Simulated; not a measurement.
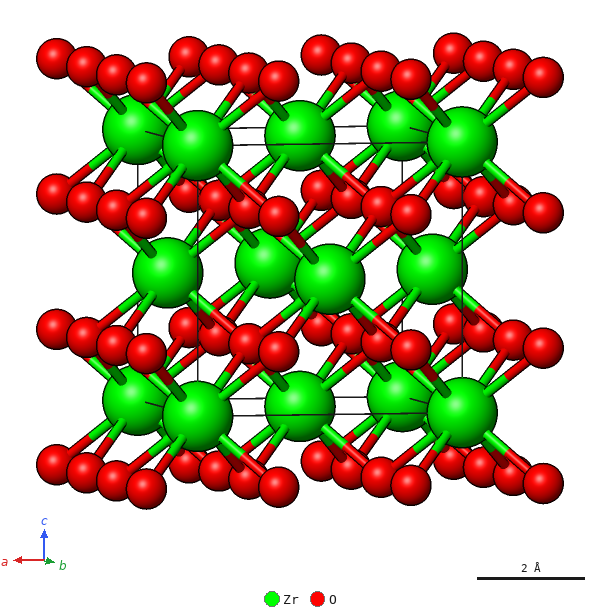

This is crystalline ZrO2 (set up in Fm-3m). A ball-and-stick model of the conventional cell (4 times the calculation's cell), seen from a free direction. Lengths and directions refer to the drawn axes.

The calculation used DFT PBE, scalar-relativistic, plane waves, PAW. Settings: plane-wave cutoff 420 eV; k-point mesh 8 × 8 × 8; occupations gaussian; smearing width 0.02 eV; no spin polarisation.

Now this is done to it. The crystal is put under a hydrostatic pressure of 40 GPa. Cell and atoms are relaxed at that pressure.

**What does the calculation give for the changed structure?**

The drawn cell changes as follows: a = b = c 5.116 → 4.900 Å (−4.2 %); the volume changes by −12.1 %. The atoms keep their places relative to the cell (all moves are under 0.005 Å). Some distances before and after: O–Zr 2.215 → 2.122 Å. The space group stays Fm-3m (No. 225). It costs 151 meV per atom. Pressure: 0.0 GPa before, 40.0 GPa after.

The changed structure in the same view:

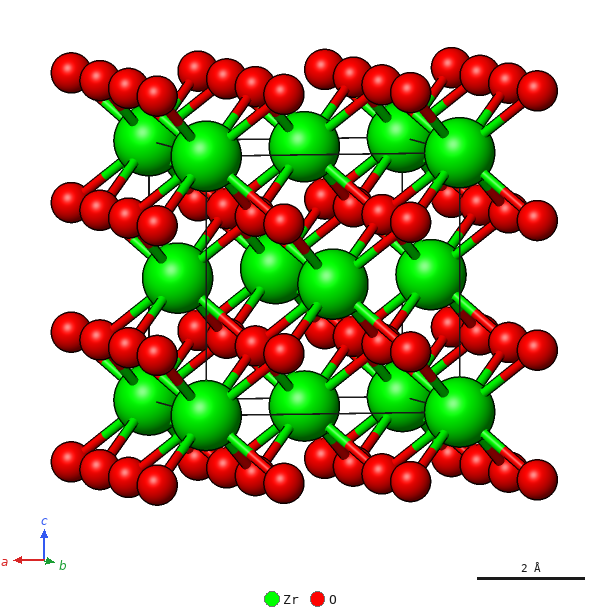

Time and hardware: of two of the runs behind this (inputs of 3 atoms), the shorter needed 1.9 s of wall time and the longer 2.9 s, on 1 to 4 threads of Arm Neoverse V2 or Intel Xeon Platinum 8488C (Sapphire Rapids). Of these: PBE cell relaxation, 1.9 s on 4 threads. The hosts were shared, and the program was a development build.
